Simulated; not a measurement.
TiO$_{2}$: several calculations on one system

Part 1: Relaxation

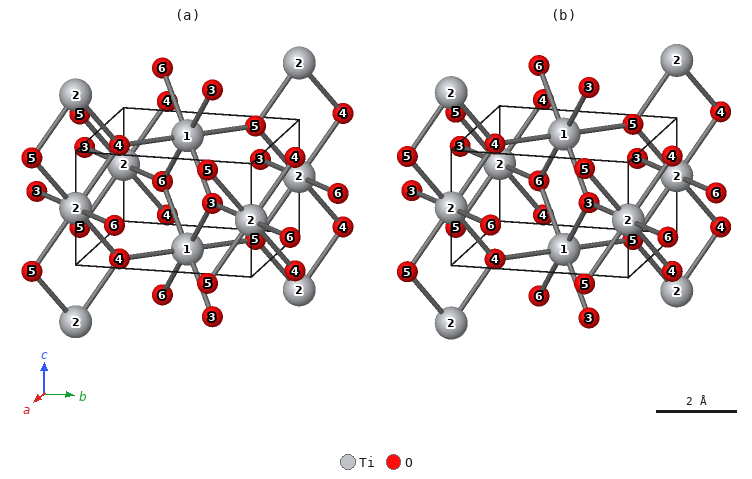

The structure of solid TiO2 (set up in P4_2/mnm) before (left) and after (right) a relaxation, at one scale.

A ball-and-stick model of the cell of the calculation, seen slightly off an axis.

Method: DFT PBE+U, scalar-relativistic, plane waves, PAW. Set-up: plane-wave cutoff 420 eV; k-point mesh 6 × 6 × 10; occupations gaussian; smearing width 0.02 eV; U Ti 4.0 eV; no spin polarisation; cell and atoms relaxed; force threshold 0.005 eV/Å; at most 80 steps.

Question: What changed between the two?

Answer: The largest moves relative to the cell, 0.009 Å, are those of O3, O4, O5 and O6. O3 goes along [−1 −1 0]. Ti stays in place. The drawn cell changes as follows: a = b 4.600 → 4.640 Å (+0.9 %), c 2.959 → 3.006 Å (+1.6 %); the volume changes by +3.4 %. Near-neighbour distances that change, for instance: Ti1–Ti1 2.959 → 3.006 Å, Ti1–O4 1.980 → 2.006 Å, Ti1–O3 1.952 → 1.971 Å. The space group stays P4_2/mnm (No. 136). The energy falls by 9.0 meV per atom in 5 accepted moves (7 points after the start). The largest force component goes from 0.0091 to under 0.0001 eV/Å. The pressure goes from 7.84 to 0.02 GPa. The SCF was repeated twice at an unchanged geometry on a basis and grid sized afresh for the cell, which shifted the energy by 1.8 meV per atom at most.

Part 2: A change

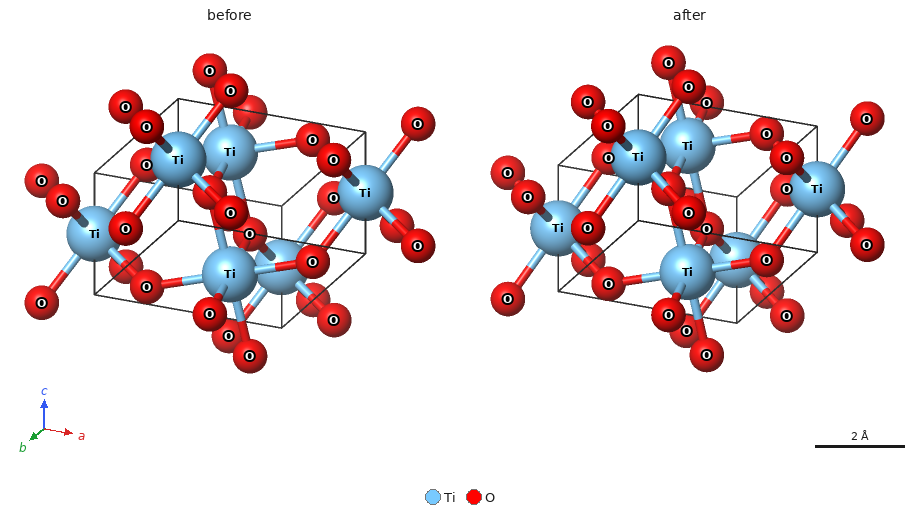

Left: crystalline TiO₂ (set up in P4_2/mnm). Right: the same structure after one change, at the same scale. The picture is a ball-and-stick view of the cell of the calculation, seen from a free direction.

Computed with DFT PBE+U, scalar-relativistic, plane waves, PAW. (plane-wave cutoff 420 eV; k-point mesh 6 × 6 × 10; occupations gaussian; smearing width 0.02 eV; U Ti 4.0 eV; no spin polarisation)

Question: What was changed?

Answer: Biaxial strain in the a–b plane, −4.5 %, is applied. The c axis and the atoms are relaxed.

Question: And its effect?

Answer: The energy rises by 51.1 meV per atom. Pressure: 0.0 GPa before, 11.8 GPa after. The principal stresses (compression positive) are 0.0 GPa along c and 17.7 GPa across it. Cell: a = b 4.640 → 4.432 Å (−4.5 %), c 3.006 → 3.111 Å (+3.5 %). Volume −5.6 %. The atoms keep their places relative to the cell (all moves are under 0.005 Å). Among the bonded contacts that change: O–Ti 2.006 → 1.914 Å, O–Ti 1.971 → 1.976 Å. The space group stays P4_2/mnm (No. 136).

Part 3: Series

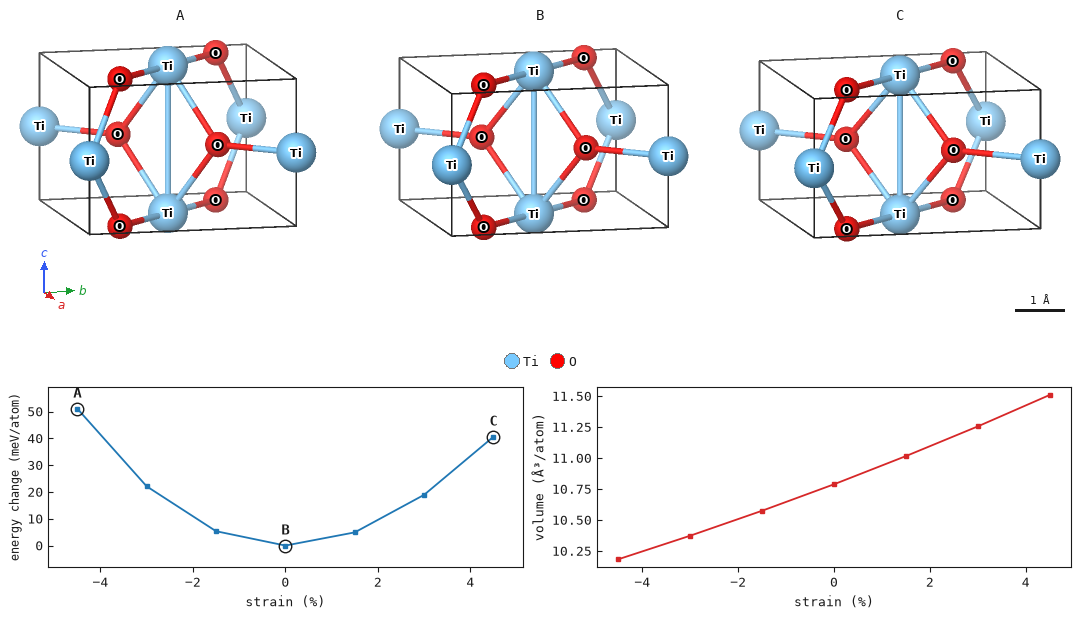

Members of a series of calculations on a crystal of TiO₂ (set up in P4_2/mnm), marked on the first curve. A ball-and-stick model of the cell of the calculation, seen slightly off an axis.

The calculation used an electronic-structure code, DFT PBE+U, scalar-relativistic, plane waves, PAW. Settings: plane-wave cutoff 420 eV; k-point mesh 6 × 6 × 10; occupations gaussian; smearing width 0.02 eV; U Ti 4.0 eV; no spin polarisation.

Which kind of strain is it, and how does the structure respond?

Answer. Biaxial strain in the a–b plane, c and atoms relaxed. A (strain −4.5 %): energy change 51.1 meV/atom, volume 10.18 Å³ per atom. B (strain 0.0 %): energy change 0.0 meV/atom, volume 10.79 Å³ per atom. C (strain 4.5 %): energy change 40.6 meV/atom, volume 11.51 Å³ per atom. The rest compares A with C. Cell: a = b 4.432 → 4.849 Å (+9.4 %), c 3.111 → 2.937 Å (−5.6 %). Volume +13.0 %. Some distances before and after: O–Ti 1.914 → 2.122 Å, Ti–Ti 3.111 → 2.937 Å, O–Ti 1.976 → 1.966 Å.

Wall-clock times with 6 atoms in the input, where recorded: PBE+U single point, 9.8 s; PBE+U cell relaxation (7 runs), 50 to 90 s each. They ran on one thread of various AMD EPYC and Arm Neoverse processors. Launch command: `dft run input.yaml --threads 1 --pin off --max-ram 2560MiB --backend cpu --events-out ev --progress --plain --runs-dir out`. This isn't a like-for-like benchmark. The hosts were shared with other jobs. The program was a development build.
